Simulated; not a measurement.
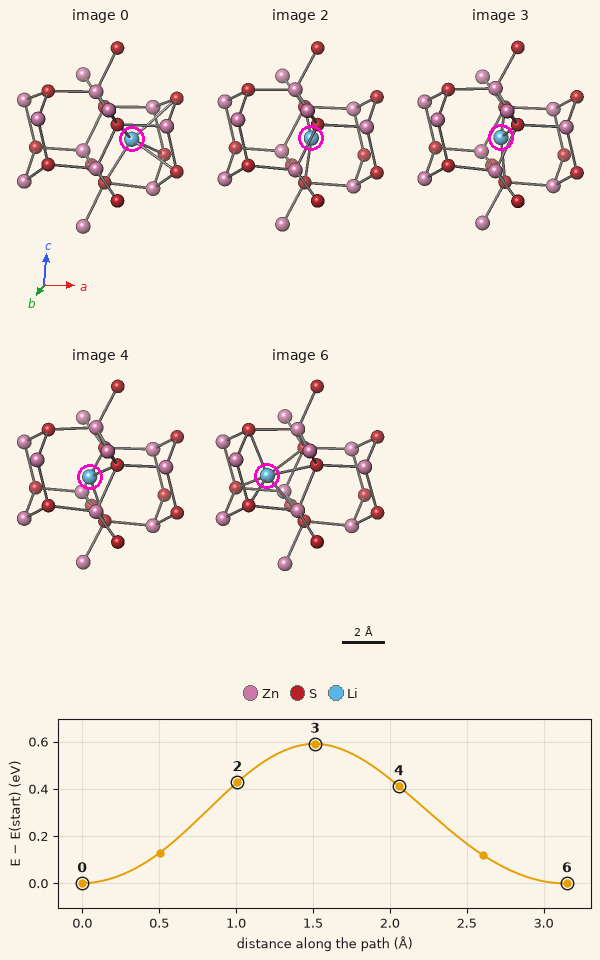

A search for the minimum-energy path of a defect cell of composition LiZn$_{6}$S$_{6}$ (cell charge +1) (13 atoms in the cell) by the nudged elastic band. Images are numbered from 0 (start) to 6 (end). Style: ball-and-stick. Shown: the atoms within 4.6 Å of the middle of the path, from a free direction. The moving atom is ringed, with any periodic copies. Bonds to atoms that aren't drawn are left out.

The calculation used DFT PBE, scalar-relativistic, plane waves, PAW. Settings: plane-wave cutoff 420 eV; k-point mesh 2 × 2 × 2; Gaussian smearing 0.02 eV; 5 movable images; climbing image.

Read off the barrier and say what moves.

Answer. The Li atom travels furthest, 3.15 Å from end to end, along −a, on a straight line. At the highest image its nearest neighbour (S) is 2.22 Å away, against 2.48 Å at the start, and the surrounding atoms stand up to 0.13 Å off the mean of their end positions. The two ends have the same energy, and the highest point, image 3, lies 0.59 eV above the start. The band converged in 5 iterations. The largest component of the band force went from 0.88 to 0.0086 eV/Å. The climbing image converged on the top of the path. Its curvatures weren't checked.

Limits of the set-up: the periodic images lie only 6.3 Å apart, so the values are limited by the cell's size; the cell is charged, on a uniform background, and energies carry no finite-size correction.

The run took 2.4 min on 4 threads of Intel(R) Xeon(R) Processor @ 2.50GHz (Skylake/Cascade Lake), with other jobs on the host, peak memory 1.3 GiB.
